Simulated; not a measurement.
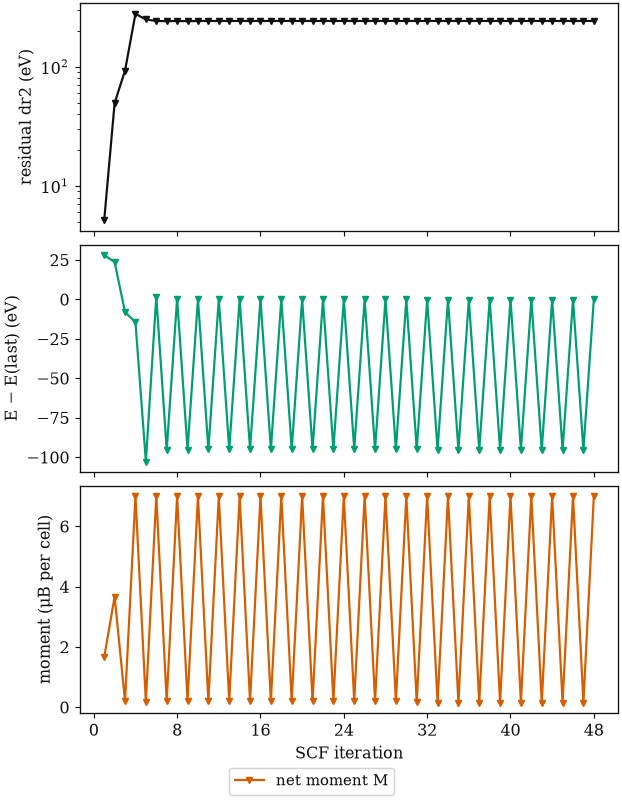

Plot: SCF iterations of a calculation: density residual dr2, Harris–Foulkes energy less its last value, magnetic moments. PrH₂ (Fm-3m, 3 atoms in the cell); the program, DFT, PBE, PAW, plane waves, scalar-relativistic; cutoff 420 eV, 8×8×8 k-mesh, Gaussian smearing of 0.1 eV, collinear spins. Setting under test: linear mixing, beta 0.5, no preconditioner. dr2 is the charge part; the magnetisation has a residual of its own.

The run gave up at step 48 without converging. The residual first climbs from 5. In the end the energy jumps back and forth between two values on alternate steps while the residual stays near 240, so the iteration is locked in a two-step cycle. The iteration limit of 50 includes iterations that the program keeps back for a closing SCF. The residual starts near 5 and ends near 240 eV. The net moment doesn't settle. Over the last points it still swings between 0.1 and 7.0 μB per cell.

Timing: the run behind this (3 atoms in its input) lasted 9.1 s of wall time on 2 threads of Arm Neoverse V1, with a peak memory of 0.27 GiB. The host was shared, and the program was a development build.
